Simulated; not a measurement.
Geometry relaxation, with input and output: C₁₁O (part 2 of 3)

The same run, continued: C₁₁O (slab, 12 atoms in the cell); DFT PBEsol, scalar-relativistic, plane waves, PAW, no spin polarisation; cutoff 420 eV, 12×12×1 k-mesh, Gaussian smearing of 0.05 eV. The structure derives from an entry of the Crystallography Open Database. The input holds or restrains some coordinates. It belongs to a series of runs on one base structure; here: CO put at a top C site.

Geometry of the input (Å; fractional positions):
```
2.4988  0.0000  0.0000
-1.2494  2.1640  0.0000
0.0000  0.0000  28.9943
C  0.3333  0.6667  0.2932
C  0.6667  0.3333  0.3112
C  0.6667  0.3333  0.3649
C  0.3333  0.6667  0.3829
C  0.3333  0.6667  0.4367
C  0.6667  0.3333  0.4490
C  0.6667  0.3333  0.5535
C  0.3333  0.6667  0.5538
C  0.3333  0.6667  0.6876
C  0.6667  0.3333  0.6876
C  0.6667  0.3333  0.7421
O  0.6667  0.3333  0.7818
```

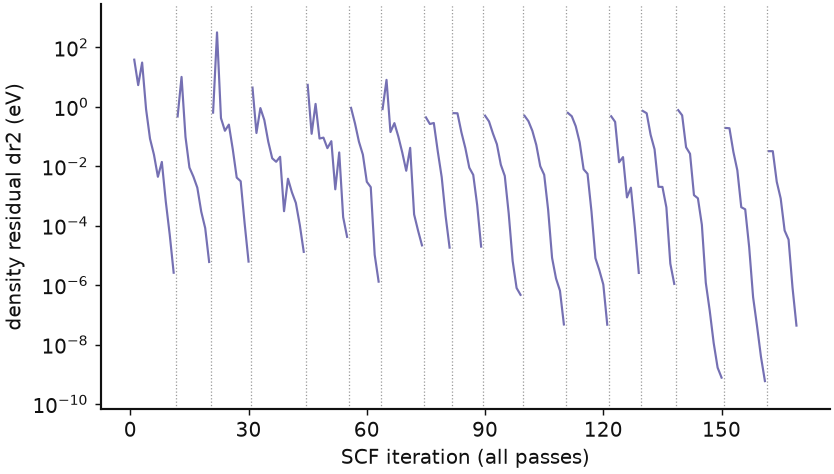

**Figure 1.** Convergence of the self-consistent field: density residual dr2 against the SCF iteration. The dotted lines part the SCF passes of the relaxation: geometry steps, rejected trials and re-solves on a re-selected basis. The 17 passes take 7 to 14 iterations each, 169 in all.

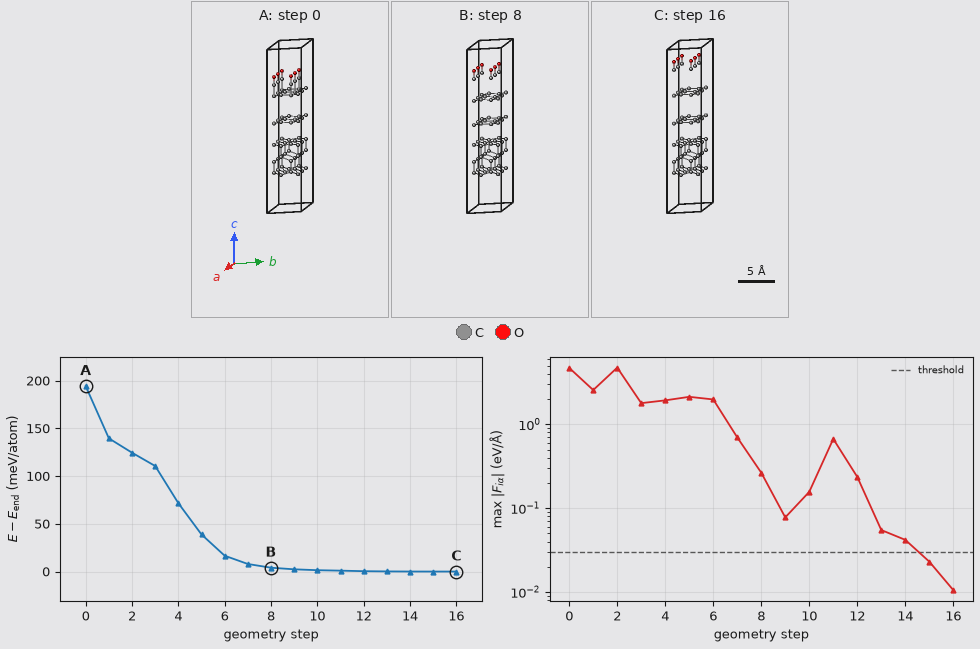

**Figure 2.** Frames of the restrained relaxation (ball-and-stick view of the 3 × 2 repeat of the cell, with the vacuum cut short, seen slightly off an axis) above the curves, on which the letters mark them (the first geometry is step 0 here and step 1 in the log).

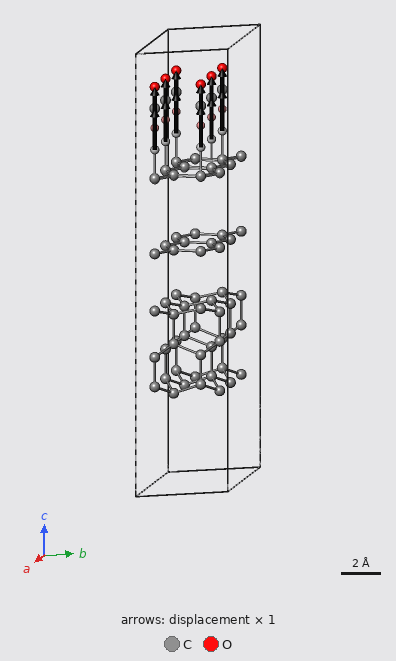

**Figure 3.** Start (faint) and end (solid) with the displacements as black arrows, at true length (ball-and-stick view of the 3 × 2 repeat of the cell, with the vacuum cut short, seen slightly off an axis). After 16 geometry steps the energy has fallen by 194 meV per atom. Largest force component left free by the constraints: 4.7 eV/Å at the start, 0.011 eV/Å at the end. The atom that moves furthest is C11 (2.18 Å). Largest moves by element: C 2.18 Å, O 2.16 Å. The cell stays as it was. Among the contacts that change: C10–C11 1.580 → 3.692 Å, C11–O12 1.150 → 1.133 Å. Near contacts open: C10–C11 (1.58 → 3.69 Å). (Atoms are counted from 1 in the order of the input.)

```
WARN: The output density's exchange-correlation potential varies sharply where the density is thin. Do not read a vacuum level from v_tot or v_xc, or from such a field of the output density. On a cell that repeats whose density bears no net charge and no dipole along the vacuum's axis use v_es (v_loc + v_h of the components); under efield.dipole_correction with no amplitude use v_es + v_field, which holds any external_charges[].barrier, or the levels of the report's work_function block, which leave it out; under a non-zero efield.amplitude the vacuum is tilted and has no level; on a cell that repeats and bears such a dipole with no correction it is tilted too, and efield.dipole_correction with no amplitude gives each side of its ramp a level where efield: is served; in a cell that repeats whose density bears a net charge (total_charge, or a fill off its count) it is curved and has none; of a slab under crystal.periodic whose density bears no net charge use v_es, which has a level on each side, short of where the two are joined; of another it falls or rises all the way out and has none; of a slab beside external_charges read slab_vacuum_level instead, which it has where they leave it neutral. The grid or the basis barely resolves most such structure, and the values can differ between equally converged runs; as a rule a tighter scf.convergence.dr2_threshold does not remove it. Where the density itself ripples (under the LDA too) a higher basis.ecutwfc lessens it. The files hold the spikes' plane waves up to the density's cutoff. Files: v_tot_of_output_density and the like, and their columns of v_z.tsv (output.write_potential); v_xc_of_output_density and the like, and their columns of v_comp_z.tsv (output.write_potential_components). Measured: with its Gaussian average of σ = 0.25 Å subtracted twice, the exchange-correlation potential is over 0.1 eV at 120 of the grid points where the equally averaged density (valence and model cores) is under 1e-3 e/Å³, and 0.451 eV at the most among them, at an averaged density of 5.2e-7 e/Å³. The input density's (outcome.potential() and, of a run that writes arrays, v_tot and v_xc) is over 0.1 eV, so measured, at 692 points of its own thin density, 0.164 eV at the most. See output.write_potential in the manual, Limitations
SCF converged after 8 iterations
Free energy (F): -3266.574193 eV
Harris-Foulkes:  -3266.574193 eV  (|F-HF|=6.38e-8)
Internal energy: -3266.571844 eV  (E = F + TS)
E sigma→0 (E₀):  -3266.573019 eV
Entropy (-TS):   -0.002349 eV (-0.196 meV/atom)
Fermi energy:    2.600585 eV
Dipole field:    D = 0.011140 V/Å  (p = 0.009653 e·Å, saw-weighted, corrected)
Work function:   Φ+ = 5.7666 eV   Φ− = 6.0897 eV
Levels:          The Fermi level and band energies are counted from a zero that moves with the ramp; work functions are not
--- Per-component energies (eV) ---
  E_band       = -329.419135
  E_kinetic    = 1161.693172
  E_local      = -27139.157781  (includes V_loc(G=0)·N_el)
  E_nonlocal   = 348.997719
  E_hartree    = 13074.408095
  E_xc         = -593.487383
  E_vxc        = -740.448859  (∫ρ·V_xc dr)
  E_paw        = -1200.251962  (= ΣΔE_a)
  E_vpaw       = -109.169103  (= ΣTr[D̂ρ^β])
  E_aug_tail   = 0.002524  (compensation charges beyond the density's cutoff)
  E_efield     = 0.000054  (sawtooth field / dipole correction)
  E_vefield    = -0.138289  (∫n·V_field dr)
  E_ewald      = 11080.956324
  E_core_change = 0.267393  (= ΣΔE_core)
  E_smearing   = -0.002349  (= −TS)
  E_closure    = 0.000000  (closes the sum)
  Σ components = -3266.574193   (vs F -3266.574193, Δ=0.00e0)
--- Forces (eV/Å), atoms counted from 1 ---
  atom   1  C     -0.00000000    -0.00000000     3.50260691
  atom   2  C      0.00000000     0.00000000    -4.43797970
  atom   3  C      0.00000000     0.00000000     1.31726317
  atom   4  C      0.00000000    -0.00000000    -2.91021638
  atom   5  C      0.00000000    -0.00000000     2.52221450
  atom   6  C      0.00000000     0.00000000     0.00583943
  atom   7  C      0.00000000     0.00000000    -0.00442211
  atom   8  C      0.00000000    -0.00000000     0.00379862
  atom   9  C      0.00000000    -0.00000000     0.00043153
  atom  10  C      0.00000000     0.00000000     0.00083196
  atom  11  C      0.00000000     0.00000000     0.00996011
  atom  12  O      0.00000000     0.00000000    -0.01053331
  max |Σ_I F_I| component: 2.05e-4 eV/Å
--- Band table (eV; the first three rows and the last of 19) ---
  k-point 0: bands = ["-22.3893", "-19.3644", "-17.2050", "-16.5364", "-16.3446", "-14.6061", "-9.0852", "-7.8171", "-5.1388", "-4.5988", "-4.1589", "-3.7611", "-1.5114", "-1.5114", "-0.8764", "-0.8764", "-0.3896", "-0.3896", "-0.2136", "-0.2136", "0.5997", "0.5997", "1.3215", "2.1064", "2.1064", "3.8408", "7.1105", "8.0803", "8.0803", "8.1733", "8.4233", "9.1991", "9.5161", "9.5161", "9.5688", "9.9551", "10.1522"]
  k-point 1: bands = ["-22.3090", "-19.1920", "-17.0363", "-16.3761", "-16.1846", "-14.4459", "-8.9293", "-7.7002", "-4.9650", "-4.4371", "-4.0258", "-3.7963", "-1.7185", "-1.6732", "-1.5876", "-1.2259", "-1.0317", "-0.8548", "-0.7170", "-0.5409", "-0.1975", "0.2664", "1.1730", "1.6613", "1.7812", "3.8180", "7.3057", "8.0654", "8.3890", "8.5948", "8.6427", "9.0150", "9.3996", "9.4647", "9.9036", "10.1402", "10.2784"]
  k-point 2: bands = ["-22.0823", "-18.6770", "-16.5326", "-15.8969", "-15.7062", "-13.9669", "-8.4774", "-7.3659", "-4.4822", "-4.3047", "-3.8658", "-3.6861", "-3.4625", "-2.6430", "-2.4640", "-2.0384", "-2.0311", "-1.8802", "-1.7909", "-1.4850", "-1.3084", "-0.5070", "-0.4445", "1.0246", "1.8897", "3.5327", "7.7641", "7.8457", "7.9909", "9.0393", "9.0983", "9.2632", "9.7987", "9.8412", "10.0916", "10.5341", "10.6430"]
  k-point 18: bands = ["-20.8233", "-12.4531", "-12.0392", "-10.2992", "-9.8918", "-9.7933", "-9.7715", "-9.6061", "-9.6041", "-8.8413", "-7.9077", "-7.8584", "-7.6899", "-7.5041", "-7.0259", "-5.3987", "-5.3493", "-5.3493", "-5.2369", "-3.3899", "-3.2351", "0.4263", "1.8055", "2.5645", "2.7176", "2.8268", "2.8911", "3.1854", "4.2424", "4.2537", "7.4573", "11.2087", "11.3138", "11.8979", "12.6901", "13.7125", "14.6219"]
--- Relaxed structure (17 steps of the walk, 17 accepted, 0 SCFs on fresh bases) ---
  F+E_penalty+E_count = -3266.57419330 eV   max|allowed force component| = 1.053e-2 eV/Å
  atoms:
    - { symbol: C, position: [0.33333333333333326, 0.6666666666666665, 0.2931612098] }
    - { symbol: C, position: [0.6666666666666665, 0.33333333333333326, 0.3111859602] }
    - { symbol: C, position: [0.6666666666666665, 0.33333333333333326, 0.3649138935] }
    - { symbol: C, position: [0.33333333333333326, 0.6666666666666665, 0.3829386437999999] }
    - { symbol: C, position: [0.33333333333333326, 0.6666666666666665, 0.43666657709999995] }
    - { symbol: C, position: [0.6666666666666665, 0.33333333333333326, 0.44896466180052] }
    - { symbol: C, position: [0.6666666666666665, 0.33333333333333326, 0.5529188762245796] }
    - { symbol: C, position: [0.33333333333333326, 0.6666666666666665, 0.5532179046964576] }
    - { symbol: C, position: [0.33333333333333326, 0.6666666666666665, 0.6899360168703416] }
    - { symbol: C, position: [0.6666666666666665, 0.33333333333333326, 0.689940746546344] }
    - { symbol: C, position: [0.6666666666666665, 0.33333333333333326, 0.8172626179638858] }
    - { symbol: O, position: [0.6666666666666665, 0.33333333333333326, 0.8563523562377908] }
```

### Trajectory as extended XYZ (Å, eV, eV/Å), 17 frames, from step=1 to step=17
```
12
Lattice="2.4988 0.0000 0.0000 -1.2494 2.1640 0.0000 0.0000 0.0000 28.9943" Properties=species:S:1:pos:R:3:forces:R:3 step=1 energy=-3264.24285
C     0.0000    1.4427    8.5000    0.0000   0.0000   3.5013
C     1.2494    0.7213    9.0226    0.0000   0.0000  -4.4290
C     1.2494    0.7213   10.5804    0.0000   0.0000   1.3122
C     0.0000    1.4427   11.1030    0.0000   0.0000  -2.9019
C     0.0000    1.4427   12.6608    0.0000   0.0000   2.5166
C     1.2494    0.7213   13.0178    0.0000   0.0000   0.0071
C     1.2494    0.7213   16.0483    0.0000   0.0000  -0.0035
C     0.0000    1.4427   16.0570    0.0000   0.0000   0.0035
C     0.0000    1.4427   19.9377    0.0000   0.0000  -4.7201
C     1.2494    0.7213   19.9378    0.0000   0.0000   1.7079
C     1.2494    0.7213   21.5178    0.0000   0.0000   1.7124
O     1.2494    0.7213   22.6678    0.0000   0.0000   1.2930
12
Lattice="2.4988 0.0000 0.0000 -1.2494 2.1640 0.0000 0.0000 0.0000 28.9943" Properties=species:S:1:pos:R:3:forces:R:3 step=2 energy=-3264.89915
C     0.0000    1.4427    8.5000    0.0000   0.0000   3.5018
C     1.2494    0.7213    9.0226    0.0000   0.0000  -4.4344
C     1.2494    0.7213   10.5804    0.0000   0.0000   1.3172
C     0.0000    1.4427   11.1030    0.0000   0.0000  -2.9059
C     0.0000    1.4427   12.6608    0.0000   0.0000   2.5293
C     1.2494    0.7213   13.0180    0.0000   0.0000   0.0009
C     1.2494    0.7213   16.0482    0.0000   0.0000  -0.0014
C     0.0000    1.4427   16.0572    0.0000   0.0000  -0.0003
C     0.0000    1.4427   19.7863    0.0000   0.0000  -2.5685
C     1.2494    0.7213   19.9370    0.0000   0.0000   0.9128
C     1.2494    0.7213   21.5544    0.0000   0.0000   1.8509
O     1.2494    0.7213   22.7152    0.0000   0.0000  -0.2015
12
Lattice="2.4988 0.0000 0.0000 -1.2494 2.1640 0.0000 0.0000 0.0000 28.9943" Properties=species:S:1:pos:R:3:forces:R:3 step=3 energy=-3265.07958
C     0.0000    1.4427    8.5000    0.0000   0.0000   3.5001
C     1.2494    0.7213    9.0226    0.0000   0.0000  -4.4358
C     1.2494    0.7213   10.5804    0.0000   0.0000   1.3194
C     0.0000    1.4427   11.1030    0.0000   0.0000  -2.9086
C     0.0000    1.4427   12.6608    0.0000   0.0000   2.5326
C     1.2494    0.7213   13.0180    0.0000   0.0000   0.0015
C     1.2494    0.7213   16.0466    0.0000   0.0000   0.0002
C     0.0000    1.4427   16.0562    0.0000   0.0000  -0.0055
C     0.0000    1.4427   19.6425    0.0000   0.0000  -0.1757
C     1.2494    0.7213   19.8594    0.0000   0.0000  -0.8725
C     1.2494    0.7213   21.6264    0.0000   0.0000  -3.7122
O     1.2494    0.7213   22.7398    0.0000   0.0000   4.7553
12
Lattice="2.4988 0.0000 0.0000 -1.2494 2.1640 0.0000 0.0000 0.0000 28.9943" Properties=species:S:1:pos:R:3:forces:R:3 step=4 energy=-3265.24699
C     0.0000    1.4427    8.5000    0.0000   0.0000   3.4984
C     1.2494    0.7213    9.0226    0.0000   0.0000  -4.4330
C     1.2494    0.7213   10.5804    0.0000   0.0000   1.3158
C     0.0000    1.4427   11.1030    0.0000   0.0000  -2.9017
C     0.0000    1.4427   12.6608    0.0000   0.0000   2.5209
C     1.2494    0.7213   13.0180    0.0000   0.0000   0.0047
C     1.2494    0.7213   16.0235    0.0000   0.0000  -0.0190
C     0.0000    1.4427   16.0329    0.0000   0.0000   0.0148
C     0.0000    1.4427   19.5579    0.0000   0.0000   0.8939
C     1.2494    0.7213   19.7898    0.0000   0.0000  -1.7919
C     1.2494    0.7213   21.6619    0.0000   0.0000  -0.5050
O     1.2494    0.7213   22.7988    0.0000   0.0000   1.4023
12
Lattice="2.4988 0.0000 0.0000 -1.2494 2.1640 0.0000 0.0000 0.0000 28.9943" Properties=species:S:1:pos:R:3:forces:R:3 step=5 energy=-3265.71463
C     0.0000    1.4427    8.5000    0.0000   0.0000   3.4967
C     1.2494    0.7213    9.0226    0.0000   0.0000  -4.4326
C     1.2494    0.7213   10.5804    0.0000   0.0000   1.3146
C     0.0000    1.4427   11.1030    0.0000   0.0000  -2.8971
C     0.0000    1.4427   12.6608    0.0000   0.0000   2.5075
C     1.2494    0.7213   13.0180    0.0000   0.0000   0.0090
C     1.2494    0.7213   16.0050    0.0000   0.0000  -0.0245
C     0.0000    1.4427   16.0156    0.0000   0.0000  -0.0076
C     0.0000    1.4427   19.4814    0.0000   0.0000   0.4319
C     1.2494    0.7213   19.5938    0.0000   0.0000  -1.9347
C     1.2494    0.7213   21.7599    0.0000   0.0000   0.7326
O     1.2494    0.7213   22.8936    0.0000   0.0000   0.8038
12
Lattice="2.4988 0.0000 0.0000 -1.2494 2.1640 0.0000 0.0000 0.0000 28.9943" Properties=species:S:1:pos:R:3:forces:R:3 step=6 energy=-3266.10815
C     0.0000    1.4427    8.5000    0.0000   0.0000   3.4989
C     1.2494    0.7213    9.0226    0.0000   0.0000  -4.4348
C     1.2494    0.7213   10.5804    0.0000   0.0000   1.3138
C     0.0000    1.4427   11.1030    0.0000   0.0000  -2.8908
C     0.0000    1.4427   12.6608    0.0000   0.0000   2.5000
C     1.2494    0.7213   13.0180    0.0000   0.0000   0.0087
C     1.2494    0.7213   15.9899    0.0000   0.0000  -0.0466
C     0.0000    1.4427   16.0009    0.0000   0.0000  -0.0401
C     0.0000    1.4427   19.4129    0.0000   0.0000  -0.9153
C     1.2494    0.7213   19.3979    0.0000   0.0000  -0.2932
C     1.2494    0.7213   21.8678    0.0000   0.0000  -0.8325
O     1.2494    0.7213   22.9863    0.0000   0.0000   2.1313
12
Lattice="2.4988 0.0000 0.0000 -1.2494 2.1640 0.0000 0.0000 0.0000 28.9943" Properties=species:S:1:pos:R:3:forces:R:3 step=7 energy=-3266.37498
C     0.0000    1.4427    8.5000    0.0000   0.0000   3.5085
C     1.2494    0.7213    9.0226    0.0000   0.0000  -4.4414
C     1.2494    0.7213   10.5804    0.0000   0.0000   1.3049
C     0.0000    1.4427   11.1030    0.0000   0.0000  -2.8703
C     0.0000    1.4427   12.6608    0.0000   0.0000   2.4749
C     1.2494    0.7213   13.0179    0.0000   0.0000   0.0179
C     1.2494    0.7213   15.9496    0.0000   0.0000  -0.1237
C     0.0000    1.4427   15.9602    0.0000   0.0000  -0.0431
C     0.0000    1.4427   19.2171    0.0000   0.0000   0.3317
C     1.2494    0.7213   19.2501    0.0000   0.0000  -0.7214
C     1.2494    0.7213   22.0075    0.0000   0.0000   1.9836
O     1.2494    0.7213   23.1545    0.0000   0.0000  -1.4218
12
Lattice="2.4988 0.0000 0.0000 -1.2494 2.1640 0.0000 0.0000 0.0000 28.9943" Properties=species:S:1:pos:R:3:forces:R:3 step=8 energy=-3266.47903
C     0.0000    1.4427    8.5000    0.0000   0.0000   3.4948
C     1.2494    0.7213    9.0226    0.0000   0.0000  -4.4274
C     1.2494    0.7213   10.5804    0.0000   0.0000   1.2958
C     0.0000    1.4427   11.1030    0.0000   0.0000  -2.8704
C     0.0000    1.4427   12.6608    0.0000   0.0000   2.4406
C     1.2494    0.7213   13.0166    0.0000   0.0000   0.0487
C     1.2494    0.7213   15.9148    0.0000   0.0000  -0.1002
C     0.0000    1.4427   15.9266    0.0000   0.0000  -0.0306
C     0.0000    1.4427   19.2331    0.0000   0.0000   0.0878
C     1.2494    0.7213   19.2432    0.0000   0.0000  -0.2292
C     1.2494    0.7213   22.2075    0.0000   0.0000   0.6992
O     1.2494    0.7213   23.3448    0.0000   0.0000  -0.4083
```

The PBEsol relaxation behind this (12 atoms in its input) took 2.8 min (wall time) on 2 threads of AMD EPYC 7R43 (Zen 3), with a peak memory of 0.46 GiB. The command was `dft run input.yaml --threads 2 --pin off --max-ram 5120MiB --backend cpu --events-out ev --progress --plain --runs-dir out`. The host was shared, so the time is rough. The program was a development build.
